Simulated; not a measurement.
Sn4P3

```
Sn P
1.0
     3.95523    0.00000    0.00000
    -1.97761    3.42533    0.00000
     0.00000    0.00000   35.19264
Sn P
12 9
Cartesian
  1.9776 1.1418 1.5520
  0.0000 2.2836 13.2828
  0.0000 0.0000 25.0139
  0.0000 0.0000 10.1788
  1.9776 1.1418 21.9099
  0.0000 2.2836 33.6406
  1.9776 1.1418 7.0128
  0.0000 2.2836 18.7436
  0.0000 0.0000 30.4747
  0.0000 0.0000 4.7179
  1.9776 1.1418 16.4490
  0.0000 2.2836 28.1798
  0.0000 0.0000 0.0000
  1.9776 1.1418 11.7308
  0.0000 2.2836 23.4619
  0.0000 2.2836 8.3931
  0.0000 0.0000 20.1242
  1.9776 1.1418 31.8550
  0.0000 2.2836 3.3377
  0.0000 0.0000 15.0684
  1.9776 1.1418 26.7995
```

Space group R-3m; a structure from a database of computed crystals, not necessarily the ambient phase; computed without spin polarisation.

All numbers below come from DFT PBE+D3(BJ), scalar-relativistic, plane waves, PAW.

In a PAW calculation such maps are meaningful between the atoms, not at the nuclei.

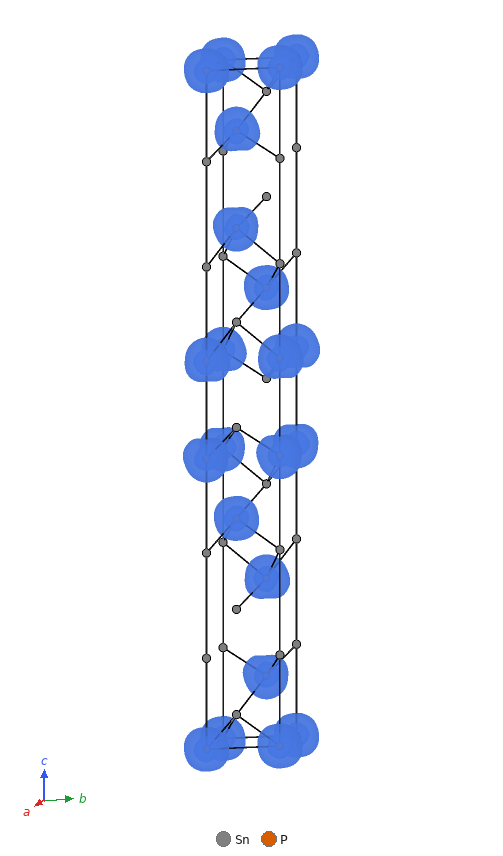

Figure 1. Isosurface of the ELF at 0.7 (blue), seen slightly off an axis. Core shells and regions of very low density are left out. Sticks mark near contacts.

Identify the bonds, lone pairs and shells in this picture.

Answer. The surface consists of nine regions wrapped around P (the valence shell of each), counted in one cell of 21 atoms. Regions shared between cells count once. Profiles from the grid: Sn–P (2.67 Å): the ELF peaks at about 0.85 in the valence shell of P, 0.8 Å from its nucleus, and is about 0.60 at the midpoint. Sn–P (2.76 Å): the ELF peaks at about 0.85 in the valence shell of P, 0.9 Å from its nucleus, and is about 0.55 at the midpoint.

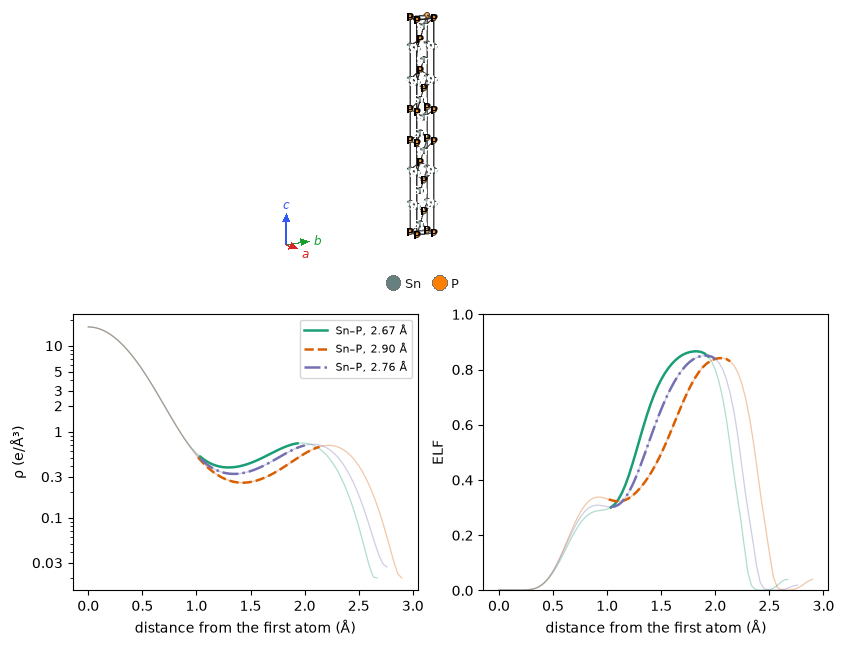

Figure 2. Valence pseudo-density and ELF along straight lines between neighbouring atoms. Thin, pale parts lie inside the atomic spheres. The structure is drawn too.

Compare the contacts.

Answer. Sn–P (2.67 Å): ρ is about 0.39 e/Å³ halfway; the ELF peaks at about 0.85 in the valence shell of P, 0.8 Å from its nucleus, and is about 0.60 at the midpoint.
Sn–P (2.90 Å): the density is about 0.26 e/Å³ at the midpoint; the ELF peaks at about 0.85 in the valence shell of P, 0.8 Å from its nucleus, and drops to about 0.30 between the two atoms.
Sn–P (2.76 Å): the density is about 0.33 e/Å³ at the midpoint; the ELF peaks at about 0.85 in the valence shell of P, 0.9 Å from its nucleus, and is about 0.55 at the midpoint.

Metal or insulator at this level of theory?

Answer. It has no gap at the Fermi level in this calculation.

The PBE+D3(BJ) cell relaxation behind this (7 atoms in its input) took 11 min (wall time) on 2 threads of Intel Xeon at 2.5 GHz (Skylake/Cascade Lake), with a peak memory of 1.2 GiB. Command: `dft run input.yaml --threads 2 --pin off --max-ram 5120MiB --backend cpu --events-out ev --progress --plain --runs-dir out`. The host was shared, and the program was a development build.
